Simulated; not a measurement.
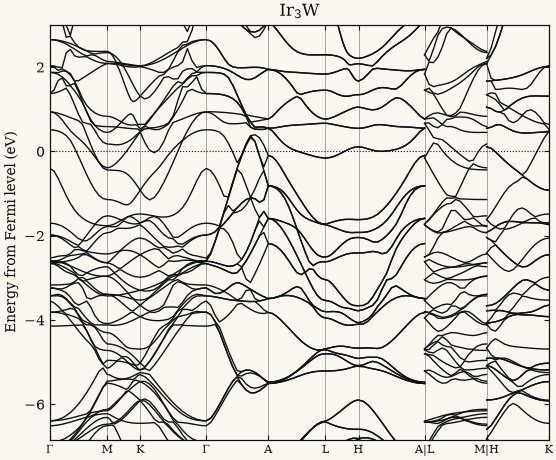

Band structure. Energies are counted from the Fermi level.

The input:

```
crystal:
  lattice:
    - [5.5442764127, 0.0, 0.0]
    - [-2.7721382063, 4.801484219, 0.0]
    - [0.0, 0.0, 4.4252470676]
  atoms:
    - { symbol: Ir, position: [0.6671286701, 0.8335643351, 0.75] }
    - { symbol: Ir, position: [0.3328713299, 0.1664356649, 0.25] }
    - { symbol: Ir, position: [0.8335643351, 0.1664356649, 0.25] }
    - { symbol: Ir, position: [0.1664356649, 0.3328713299, 0.75] }
    - { symbol: Ir, position: [0.1664356649, 0.8335643351, 0.75] }
    - { symbol: Ir, position: [0.8335643351, 0.6671286701, 0.25] }
    - { symbol: W, position: [0.6666666667, 0.3333333333, 0.75] }
    - { symbol: W, position: [0.3333333333, 0.6666666667, 0.25] }
basis:
  ecutwfc: 420
kpoints:
  mp_grid: { grid: [12, 12, 8] }
  band_path:
    path:
      - [[0.0, 0.0, 0.0], [0.5, 0.0, 0.0], [0.33333333, 0.33333333, 0.0], [0.0, 0.0, 0.0], [0.0, 0.0, 0.5], [0.5, 0.0, 0.5], [0.33333333, 0.33333333, 0.5], [0.0, 0.0, 0.5]]
      - [[0.5, 0.0, 0.5], [0.5, 0.0, 0.0]]
      - [[0.33333333, 0.33333333, 0.5], [0.33333333, 0.33333333, 0.0]]
    npoints: 14
hamiltonian:
  xc: pbe
scf:
  occupations: { method: gaussian, width: 0.1 }
  n_extra_bands: 20
output:
  forces: true
  stress: true
  eigenvalues: true
  populations: true
  dos: { projected: true, de: 0.02, nscf_kmesh: { grid: [15, 15, 10] } }
  bader: true
  write_density: true
  write_potential: true
  elf: true
  volumetric_format: npy
```

Command:
```bash
dft run input.yaml --threads 1 --pin off --max-ram 2560MiB --backend cpu --events-out ev --progress --plain --runs-dir out
```

Is there a gap at the Fermi level?

Answer. A metal: 6 bands cross the Fermi level along this path.

Which levels at H lie nearest to the Fermi level?

Answer. At H the nearest levels lie 1.62 eV below and 0.11 eV above the Fermi level.

Spin-orbit coupling is left out, which matters for Ir and W.

The PBE single point behind this (8 atoms in its input) took 3 min (wall time) on one thread of Intel Xeon Platinum 8488C (Sapphire Rapids), with a peak memory of 1.3 GiB. The host was shared with other jobs. The program was a development build.
